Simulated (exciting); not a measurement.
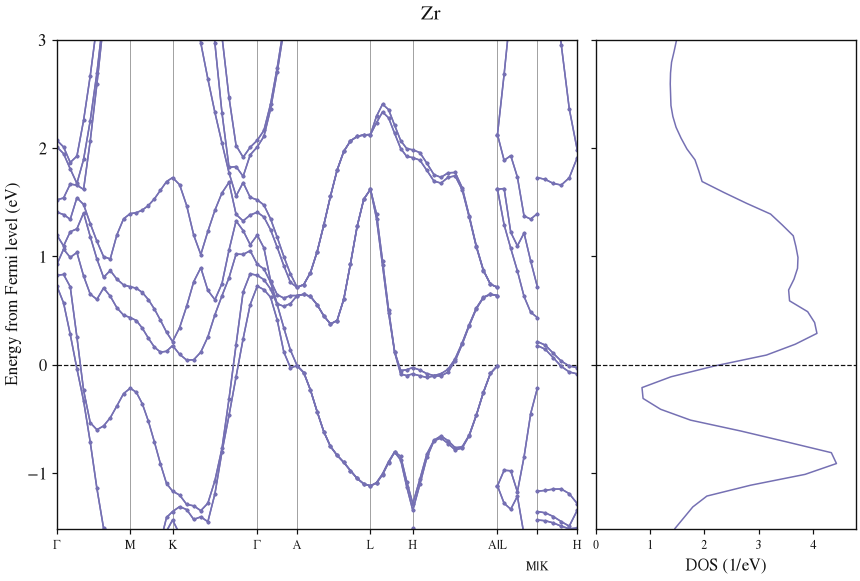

Band structure and density of states. Energies are counted from the Fermi level.

**Which Bravais lattice do the labels of the path belong to?**

A hexagonal (primitive) lattice: the path Γ–M–K–Γ–A–L–H–A|L–M|K–H runs through the special points of its Brillouin zone.

The material is hcp Zr, space group P6_3/mmc, 2 atoms in the cell; a = 3.232 Å, c = 5.147 Å (hexagonal axes).

Computed with exciting sodium: LDA, all-electron LAPW+lo, shipped species files, valence relativity iora*, spin-orbit coupling, no magnetisation, 7×7×4 k mesh, Fermi-Dirac smearing of 0.05 eV.

**Does this material conduct, going by its bands?**

A metal: bands cross the Fermi level along this path.

**What is the density of states at the Fermi level?**

The density of states is about 2.3 per eV and cell at the Fermi level (mean within 0.1 eV) and changes fast nearby: within 0.3 eV it runs from 0.85 to 4.1 per eV and cell.

The k mesh is thin for a metal, so its Fermi level is uncertain by some hundredths of an eV. The k mesh is thin for a density of states, so fine features aren't converged. Bands are joined in order of energy, so crossings between the computed points show as kinks or gaps.

Time and hardware: the LDA band structure with spin-orbit coupling behind this (2 atoms in its input) took 2.8 min on one thread of Arm Neoverse V2. The command was `OMP_NUM_THREADS=1 exciting_smp`. The host was shared, so the time is rough.
